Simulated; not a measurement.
# Ga: geometry relaxation

- system: Ga (I4/mmm, 1 atom in the cell)
- method: DFT PBEsol, scalar-relativistic, plane waves, PAW, no spin polarisation

The structure derives from an entry of the Crystallography Open Database. Figures and captions count atoms from 1; the log counts them from 0 in places.

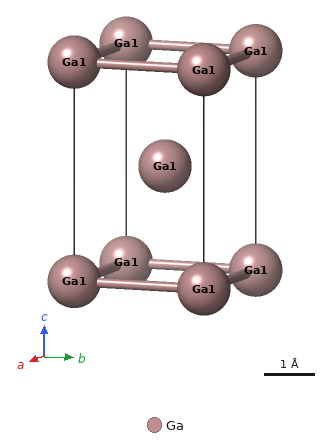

*The starting structure (ball-and-stick view of the cell 2 times as large as that of the calculation, set on its symmetry axes, seen slightly off an axis; atoms are numbered from 1 in the order of the input). An atom can appear more than once, as a periodic image.*

## Input
```yaml
crystal:
  lattice:
    - [-1.404, 1.404, 2.229]
    - [1.404, -1.404, 2.229]
    - [1.404, 1.404, -2.229]
  atoms:
    - { symbol: Ga, position: [0.0, 0.0, 0.0] }
basis:
  ecutwfc: 420
kpoints:
  mp_grid: { grid: [20, 20, 20] }
hamiltonian:
  xc: pbesol
scf:
  occupations: { method: gaussian, width: 0.1 }
output:
  forces: true
  stress: true
  eigenvalues: true
  write_density: true
  write_potential: true
  elf: true
  volumetric_format: npy
relax:
  adjacent_minimum: "off"
  f_tol: 0.005
  max_steps: 80
  cell: { stress_tol: 0.05 }
```

Hardware: 1 thread of Intel Xeon (Granite Rapids), 16 GiB of memory available, shared host.

Command:
```bash
dft run input.yaml --threads 1 --pin off --max-ram 2560MiB --backend cpu --events-out ev --progress --plain --runs-dir out
```

## The program's output
```
Engine: dft, x86_64-unknown-linux-gnu
Pseudopotentials: kind: paw
Pseudopotential: Ga, paw, valence charge 13, recommended cutoff 420 eV (normal), Ga.paw
Functional definition: PBEsol
  exchange = pbesol_x
  correlation = pbesol_c
Crystal: 1 atoms, lattice volume = 17.575 Å³
Basis set: ecut = 420 eV, 339 PW (Γ), exchange–correlation on 40×40×40 points (8 copies of the dense FFT grid, shifted against one another)
Bands: 11, of which v1, the nominal top of the filled ones, is band 7 counted from 1 (6 counted from 0)
Symmetry: 16 space group operations
Space group: I4/mmm (ITA 139), of the structure as read, at distance tolerance 2.6e-5 Å
k-points: 641 of 8000
Non-local potential: Ga, projectors of the file, l = 0: 2, l = 1: 2, l = 2: 3, l = 3: 1
PAW form: soft (Blöchl's): semilocal exchange-correlation on the pseudo side does not see the compensation charge
PAW frozen core: Ga, regenerated for the run's functional, and the local potential with it (the file was generated under x = pbe(κ = 0.804, μ = 0.2195149727645171), c = pbe(β = 0.06672455060314922))
PAW one-centre angular grid: Ga, 590 points (default); XC on 64 Gauss nodes
Initial density: superposition of atomic densities (neutral atoms: chi_scale 0, normalization atom), corrected by the library's trained network
Initial wavefunctions: pseudopotential atomic-orbital guess
Functional: x = pbesol(κ = 0.804, μ = 0.12345679012345678), c = pbesol(β = 0.046)
SCF iter   1: F=—  HF=-3743.185573 eV  |F-HF|=—  |Δ(HF+E_count)|=         —  Δρ=1.90e-3  dr2=3.45e-4  ethr=1.77e-3  ⟨swp⟩=5.0  Hψ=41728  notcnv=0
preconditioner: auto → none  [metal: Δε(μ)=0.020 eV  Ē_g=21.950 eV  σ=0.100 eV  W_gap=0.11  n_scr=0 (ndim 8)  ℏωp=31.9 eV  f_vac=0.000  D(μ)=0.43/eV (n_scr^D=0)]
SCF iter   2: F=—  HF=-3743.185082 eV  |F-HF|=—  |Δ(HF+E_count)|=   4.91e-4  Δρ=5.14e-4  dr2=2.14e-5  ethr=2.65e-6  ⟨swp⟩=2.0  Hψ=16107  notcnv=0
SCF iter   3: F=—  HF=-3743.185094 eV  |F-HF|=—  |Δ(HF+E_count)|=   1.18e-5  Δρ=2.48e-4  dr2=4.51e-6  ethr=1.65e-7  ⟨swp⟩=1.0  Hψ=6750  notcnv=0
iter 4 did not close the SCF: its close was put off for the readings that it lacked (scf_convergence_deferred on its scf_iter line)
SCF iter   4: F=-3743.185098 eV  HF=-3743.185098 eV  |F-HF|=1.79e-9  |Δ(HF+E_count)|=   4.12e-6  Δρ=9.38e-6  dr2=7.52e-9  ethr=3.47e-8  ⟨swp⟩=2.0  Hψ=7657  notcnv=0
iter 5 did not close the SCF: its close was put off for the readings that it lacked (scf_convergence_deferred on its scf_iter line)
SCF iter   5: F=-3743.185098 eV  HF=-3743.185098 eV  |F-HF|=5.00e-10  |Δ(HF+E_count)|=   3.51e-9  Δρ=1.92e-6  dr2=3.37e-10  ethr=5.78e-11  ⟨swp⟩=2.2  Hψ=10726  notcnv=0
SCF iter   6: F=-3743.185098 eV  HF=-3743.185098 eV  |F-HF|=5.50e-11  |Δ(HF+E_count)|=  1.69e-10  Δρ=6.28e-7  dr2=3.54e-11  ethr=2.60e-12  ⟨swp⟩=4.8  Hψ=34834  notcnv=0
SCF 1 converged in 6 iterations: F = -3743.185098 eV  dr2 = 3.54e-11
  greatest PAW one-centre occupation: 0.994 electrons in one spin orbital (limit 2), on the Ga atom at site 0 (counted from 0), in its partial waves of l = 2
relax step   1: F+E_penalty+E_count = -3743.18509808 eV  Δ(F+E_penalty+E_count) = +0.000e0 eV  max|allowed force component| = 0.000e0 eV/Å  Δτ_max = 0.0000 Å  P = +0.453 GPa  Ω = 17.575 Å³  (6 SCF iters, dr2 threshold 1.00e-7 eV, accepted)
Crystal: 1 atoms, lattice volume = 17.748 Å³
Basis set: ecut = 420 eV, 347 PW (Γ), exchange–correlation on 40×40×40 points (8 copies of the dense FFT grid, shifted against one another)
Initial density: handed on by an earlier stage of this run
Initial wavefunctions: those handed on with the density
iter 1 solved again at ethr=2.02e-7 eV; its pass at ethr=3.10e-3 eV (dr2=2.63e-5 eV) is discarded
SCF iter   1: F=—  HF=-3743.185784 eV  |F-HF|=—  |Δ(HF+E_count)|=         —  Δρ=3.83e-4  dr2=2.68e-5  ethr=2.02e-7  ⟨swp⟩=2.7  Hψ=57073  notcnv=0
preconditioner: auto → none  [metal: Δε(μ)=0.024 eV  Ē_g=21.936 eV  σ=0.100 eV  W_gap=0.13  n_scr=0 (ndim 8)  ℏωp=31.8 eV  f_vac=0.000  D(μ)=0.39/eV (n_scr^D=0)]
SCF iter   2: F=—  HF=-3743.185777 eV  |F-HF|=—  |Δ(HF+E_count)|=   6.82e-6  Δρ=1.90e-4  dr2=3.98e-6  ethr=2.02e-7  ⟨swp⟩=2.1  Hψ=11235  notcnv=0
SCF iter   3: F=—  HF=-3743.185777 eV  |F-HF|=—  |Δ(HF+E_count)|=   5.20e-7  Δρ=5.35e-5  dr2=4.89e-7  ethr=3.06e-8  ⟨swp⟩=2.0  Hψ=10256  notcnv=0
SCF iter   4: F=-3743.185777 eV  HF=-3743.185777 eV  |F-HF|=4.12e-9  |Δ(HF+E_count)|=   3.01e-7  Δρ=1.20e-5  dr2=1.12e-8  ethr=7.69e-10  ⟨swp⟩=8.8  Hψ=49261  notcnv=0
SCF 2 converged in 4 iterations: F = -3743.185777 eV  dr2 = 1.12e-8
relax step   2: F+E_penalty+E_count = -3743.18577668 eV  Δ(F+E_penalty+E_count) = -6.786e-4 eV  max|allowed force component| = 0.000e0 eV/Å  Δτ_max = 0.0000 Å  P = -0.119 GPa  Ω = 17.748 Å³  energy of the carried Pulay correction = -5.058e-5 eV  (4 SCF iters, dr2 threshold 1.00e-7 eV, accepted)
Crystal: 1 atoms, lattice volume = 17.749 Å³
iter 1 solved again at ethr=6.03e-8 eV; its pass at ethr=3.10e-3 eV (dr2=7.84e-6 eV) is discarded
SCF iter   1: F=—  HF=-3743.185910 eV  |F-HF|=—  |Δ(HF+E_count)|=         —  Δρ=2.57e-4  dr2=1.09e-5  ethr=6.03e-8  ⟨swp⟩=2.8  Hψ=57168  notcnv=0
preconditioner: auto → none  [metal: Δε(μ)=0.015 eV  Ē_g=21.934 eV  σ=0.100 eV  W_gap=0.08  n_scr=0 (ndim 8)  ℏωp=31.8 eV  f_vac=0.000  D(μ)=0.39/eV (n_scr^D=0)]
SCF iter   2: F=—  HF=-3743.185908 eV  |F-HF|=—  |Δ(HF+E_count)|=   2.12e-6  Δρ=1.15e-4  dr2=2.08e-6  ethr=6.03e-8  ⟨swp⟩=1.0  Hψ=7051  notcnv=0
SCF iter   3: F=-3743.185908 eV  HF=-3743.185908 eV  |F-HF|=7.92e-8  |Δ(HF+E_count)|=   2.29e-7  Δρ=1.89e-5  dr2=3.26e-8  ethr=7.69e-10  ⟨swp⟩=5.9  Hψ=37316  notcnv=0
SCF 3 converged in 3 iterations: F = -3743.185908 eV  dr2 = 3.26e-8
relax step   3: F+E_penalty+E_count = -3743.18590761 eV  Δ(F+E_penalty+E_count) = -1.309e-4 eV  max|allowed force component| = 0.000e0 eV/Å  Δτ_max = 0.0000 Å  P = -0.081 GPa  Ω = 17.749 Å³  energy of the carried Pulay correction = -4.912e-5 eV  (3 SCF iters, dr2 threshold 1.00e-7 eV, accepted)
Crystal: 1 atoms, lattice volume = 17.725 Å³
iter 1 solved again at ethr=5.57e-9 eV; its pass at ethr=3.10e-3 eV (dr2=7.25e-7 eV) is discarded
SCF iter   1: F=—  HF=-3743.185930 eV  |F-HF|=—  |Δ(HF+E_count)|=         —  Δρ=6.39e-5  dr2=7.98e-7  ethr=5.57e-9  ⟨swp⟩=2.7  Hψ=55623  notcnv=0
preconditioner: auto → none  [metal: Δε(μ)=0.014 eV  Ē_g=21.942 eV  σ=0.100 eV  W_gap=0.08  n_scr=0 (ndim 8)  ℏωp=31.8 eV  f_vac=0.000  D(μ)=0.38/eV (n_scr^D=0)]
SCF iter   2: F=—  HF=-3743.185929 eV  |F-HF|=—  |Δ(HF+E_count)|=   7.78e-7  Δρ=3.20e-5  dr2=1.07e-7  ethr=5.57e-9  ⟨swp⟩=2.0  Hψ=10503  notcnv=0
SCF iter   3: F=-3743.185929 eV  HF=-3743.185929 eV  |F-HF|=7.61e-9  |Δ(HF+E_count)|=   2.94e-8  Δρ=1.08e-5  dr2=1.92e-8  ethr=4.96e-10  ⟨swp⟩=7.5  Hψ=35287  notcnv=0
SCF 4 converged in 3 iterations: F = -3743.185929 eV  dr2 = 1.92e-8
relax step   4: F+E_penalty+E_count = -3743.18592933 eV  Δ(F+E_penalty+E_count) = -2.172e-5 eV  max|allowed force component| = 0.000e0 eV/Å  Δτ_max = 0.0000 Å  P = -0.010 GPa  Ω = 17.725 Å³  energy of the carried Pulay correction = -4.225e-5 eV  (3 SCF iters, dr2 threshold 6.44e-8 eV, accepted)
Basis set: ecut = 420 eV, 347 PW (Γ), exchange–correlation on 48×48×48 points (8 copies of the dense FFT grid, shifted against one another)
Initial wavefunctions: pseudopotential atomic-orbital guess (no wavefunctions were taken with the density)
iter 1 solved again at ethr=1.81e-7 eV; its pass at ethr=3.10e-3 eV (dr2=2.35e-5 eV) is discarded
SCF iter   1: F=—  HF=-3743.185953 eV  |F-HF|=—  |Δ(HF+E_count)|=         —  Δρ=3.77e-4  dr2=5.38e-7  ethr=1.81e-7  ⟨swp⟩=2.2  Hψ=57456  notcnv=0
preconditioner: auto → none  [metal: Δε(μ)=0.014 eV  Ē_g=21.943 eV  σ=0.100 eV  W_gap=0.08  n_scr=0 (ndim 8)  ℏωp=31.8 eV  f_vac=0.000  D(μ)=0.38/eV (n_scr^D=0)]
SCF iter   2: F=—  HF=-3743.185967 eV  |F-HF|=—  |Δ(HF+E_count)|=   1.41e-5  Δρ=1.89e-4  dr2=1.43e-7  ethr=4.14e-9  ⟨swp⟩=1.1  Hψ=7209  notcnv=0
SCF iter   3: F=—  HF=-3743.185972 eV  |F-HF|=—  |Δ(HF+E_count)|=   4.93e-6  Δρ=1.76e-5  dr2=1.21e-8  ethr=1.10e-9  ⟨swp⟩=2.8  Hψ=12086  notcnv=0
SCF iter   4: F=—  HF=-3743.185972 eV  |F-HF|=—  |Δ(HF+E_count)|=   1.34e-8  Δρ=5.13e-7  dr2=1.60e-11  ethr=9.33e-11  ⟨swp⟩=2.0  Hψ=11139  notcnv=0
SCF iter   5: F=-3743.185972 eV  HF=-3743.185972 eV  |F-HF|=1.36e-12  |Δ(HF+E_count)|=  1.73e-11  Δρ=9.43e-8  dr2=5.13e-13  ethr=1.00e-12  ⟨swp⟩=4.7  Hψ=23807  notcnv=0
SCF 5 converged in 5 iterations: F = -3743.185972 eV  dr2 = 5.13e-13
relax step   5: F+E_penalty+E_count = -3743.18597194 eV  Δ(F+E_penalty+E_count) = -4.261e-5 eV  max|allowed force component| = 0.000e0 eV/Å  Δτ_max = 0.0000 Å  P = -0.012 GPa  Ω = 17.725 Å³  stress off target by 1.69e-2 GPa  SCF on the basis re-selected at this cell (its energy is not comparable with the rows above)  (5 SCF iters)
```

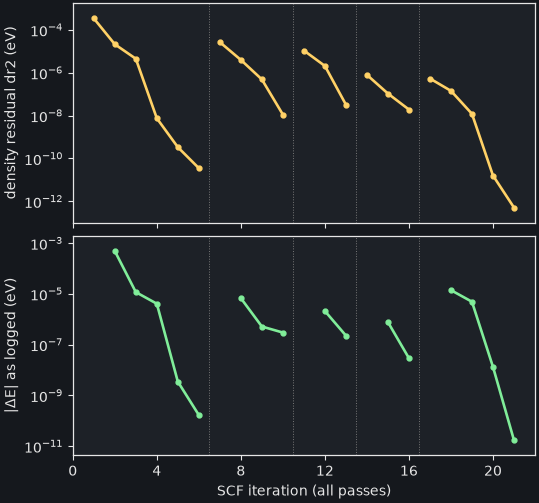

*Convergence of the self-consistent field: density residual dr2 and size of the energy change against the SCF iteration. The dotted lines part the SCF passes of the relaxation: geometry steps, rejected trials and re-solves on a re-selected basis.*

The 5 passes take 3 to 6 iterations each, 21 in all.

```
basis re-selected at this cell: Δ(F+E_penalty+E_count) = -4.261e-5 eV, ΔP = -0.002 GPa vs the last step (what re-selecting the basis moved, of the pressure what is left beyond the Pulay correction that the steps carried, after the strain that the cell walked since its last selection, with what the two solves' SCF thresholds leave and, on support functions, any second-order correction that the steps lacked; it is no measure of the basis error at this ecutwfc). The dense FFT grid was sized anew with the basis: this SCF ran on 24×24×24 points, the steps before it on 20×20×20, so part of this shift can come from that change (see relax.cell in the input reference). This SCF's stress stands 1.69e-2 GPa from its target on what of the cell is left free (relax.cell.stress_tol is 5.00e-2 GPa) and its largest allowed force component is 0.00e0 eV/Å (relax.f_tol is 5.00e-3 eV/Å): within both
SCF converged after 5 iterations
Free energy (F): -3743.185972 eV
Harris-Foulkes:  -3743.185972 eV  (|F-HF|=1.36e-12)
Internal energy: -3743.184057 eV  (E = F + TS)
E sigma→0 (E₀):  -3743.185014 eV
Entropy (-TS):   -0.001915 eV (-1.915 meV/atom)
Fermi energy:    10.460745 eV
--- Per-component energies (eV) ---
  E_band       = -26.582132
  E_kinetic    = 115.351962
  E_local      = -1739.545676  (includes V_loc(G=0)·N_el)
  E_nonlocal   = 423.418964
  E_hartree    = 819.296236
  E_xc         = -69.208246
  E_vxc        = -58.788789  (∫ρ·V_xc dr)
  E_paw        = -1946.177648  (= ΣΔE_a)
  E_vpaw       = -405.610953  (= ΣTr[D̂ρ^β])
  E_aug_tail   = -0.000101  (compensation charges beyond the density's cutoff)
  E_ewald      = -1347.182526
  E_core_change = 0.862978  (= ΣΔE_core)
  E_smearing   = -0.001915  (= −TS)
  E_closure    = -0.000000  (closes the sum)
  Σ components = -3743.185972   (vs F -3743.185972, Δ=0.00e0)
--- Forces (eV/Å), atoms counted from 1 ---
  atom   1  Ga    -0.00000000     0.00000000    -0.00000000
  max |Σ_I F_I| component: 1.97e-31 eV/Å
--- Stress (GPa, compression-positive) ---
       -0.009384       0.000000      -0.000000
        0.000000      -0.009384       0.000000
       -0.000000      -0.000000      -0.016924
  P = ⅓ Tr σ = -0.0119 GPa (-0.119 kbar)
--- Band table (eV; the first three rows and the last of 641) ---
  k-point 0: bands = ["-4.5877", "-4.4358", "-4.4358", "-4.4320", "-4.2741", "-1.1077", "23.3158", "23.3556", "23.3556", "26.5910", "26.8650"]
  k-point 1: bands = ["-4.5776", "-4.4413", "-4.4320", "-4.4282", "-4.2790", "-1.0103", "22.5208", "22.7362", "23.0064", "25.4218", "27.5816"]
  k-point 2: bands = ["-4.5479", "-4.4574", "-4.4209", "-4.4185", "-4.2939", "-0.7165", "21.0752", "21.5481", "22.1646", "23.9535", "28.3322"]
  k-point 640: bands = ["-4.7203", "-4.6343", "-4.2147", "-4.2123", "-4.2123", "6.3691", "6.6734", "17.1543", "17.1543", "20.3194", "21.2089"]
--- Relaxed structure (4 steps of the walk, 4 accepted, 1 SCFs on fresh bases) ---
  F+E_penalty+E_count = -3743.18597194 eV   max|allowed force component| = 0.000e0 eV/Å   (the final SCF, on the basis selected at the relaxed cell)
  cell:  # Å, volume = 17.7249 Å³
    - [-1.4001506706727813, 1.4001506706727813, 2.2603409458814876]
    - [1.4001506706727813, -1.4001506706727813, 2.2603409458814876]
    - [1.4001506706727813, 1.4001506706727813, -2.2603409458814876]
  atoms:
    - { symbol: Ga, position: [0.0, 0.0, 0.0] }
```

## Trajectory as extended XYZ (Å, eV, eV/Å), 5 frames, from step=1 to step=5
```
1
Lattice="-1.4040 1.4040 2.2290 1.4040 -1.4040 2.2290 1.4040 1.4040 -2.2290" Properties=species:S:1:pos:R:3:forces:R:3 step=1 energy=-3743.18510 pressure_GPa=0.45
Ga    0.0000    0.0000    0.0000    0.0000   0.0000   0.0000
1
Lattice="-1.4040 1.4040 2.2509 1.4040 -1.4040 2.2509 1.4040 1.4040 -2.2509" Properties=species:S:1:pos:R:3:forces:R:3 step=2 energy=-3743.18578 pressure_GPa=-0.12
Ga    0.0000    0.0000    0.0000    0.0000   0.0000   0.0000
1
Lattice="-1.4000 1.4000 2.2639 1.4000 -1.4000 2.2639 1.4000 1.4000 -2.2639" Properties=species:S:1:pos:R:3:forces:R:3 step=3 energy=-3743.18591 pressure_GPa=-0.08
Ga    0.0000    0.0000    0.0000    0.0000   0.0000   0.0000
1
Lattice="-1.4002 1.4002 2.2603 1.4002 -1.4002 2.2603 1.4002 1.4002 -2.2603" Properties=species:S:1:pos:R:3:forces:R:3 step=4 energy=-3743.18593 pressure_GPa=-0.01
Ga    0.0000    0.0000    0.0000    0.0000   0.0000   0.0000
1
Lattice="-1.4002 1.4002 2.2603 1.4002 -1.4002 2.2603 1.4002 1.4002 -2.2603" Properties=species:S:1:pos:R:3:forces:R:3 step=5 energy=-3743.18597 pressure_GPa=-0.01
Ga    0.0000    0.0000    0.0000    0.0000   0.0000   0.0000
```

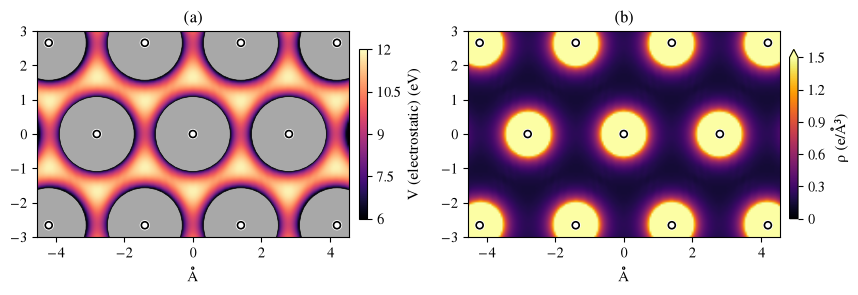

*(a) electrostatic potential (local pseudopotential plus Hartree) felt by an electron; (b) valence charge density (pseudo) on the (101) plane of the conventional cell. Circles mark the nuclei in the plane (Ga). Grey discs, where drawn, cover atomic cores.*

Ga–Ga (2.80 Å): the density is about 0.22 e/Å³ at the midpoint. Away from the nuclei the density in this plane falls to 0.14 e/Å³ at its lowest. Outside the cores the potential energy rises away from the atoms and is highest about 1.7 Å from the nearest atoms; outside the discs it spans about 6 eV, and its zero is arbitrary. The plotted fields are those of the smooth pseudo-waves, so they aren't physical inside the PAW spheres.

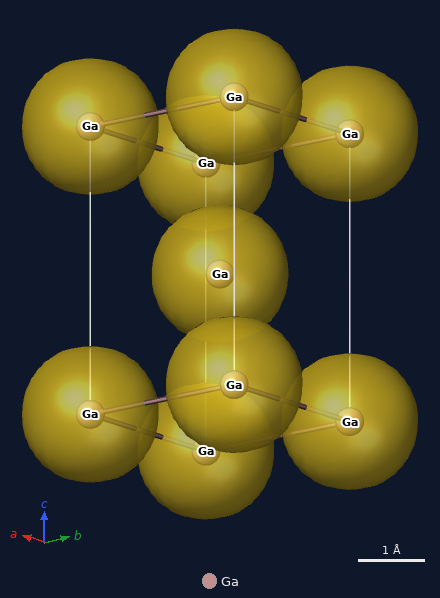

*Isosurface of the valence charge density (pseudo) at 0.3 e/Å³ (yellow), seen at an oblique angle. Sticks mark near contacts. The outline is the cell set on symmetry axes.*

At this value the density breaks into separate islands; it holds about 80 % of the electrons treated as valence (semicore included). It is pinched off along the Ga–Ga (2.80 Å) contacts. On the grid the lowest density along these lines, outside the cores, is 0.22 e/Å³ (Ga–Ga, 2.80 Å).

## Results in brief

```csv
quantity,value
outcome,converged
space group (tolerance 0.01 Å),I4/mmm (139)
electrons treated,13
free energy,−3743.1860 eV
Fermi energy,10.461 eV
gap on the k-point mesh,none (metallic)
pressure,−0.01 GPa
final volume,17.72 Å³
largest force (length of the vector) at the end,under 0.001 eV/Å
final cell,"a = 3.005 Å, b = 3.005 Å, c = 3.005 Å, α = 124.46°, β = 124.46°, γ = 82.44°"
wall time,21 s
peak memory,0.51 GiB
```
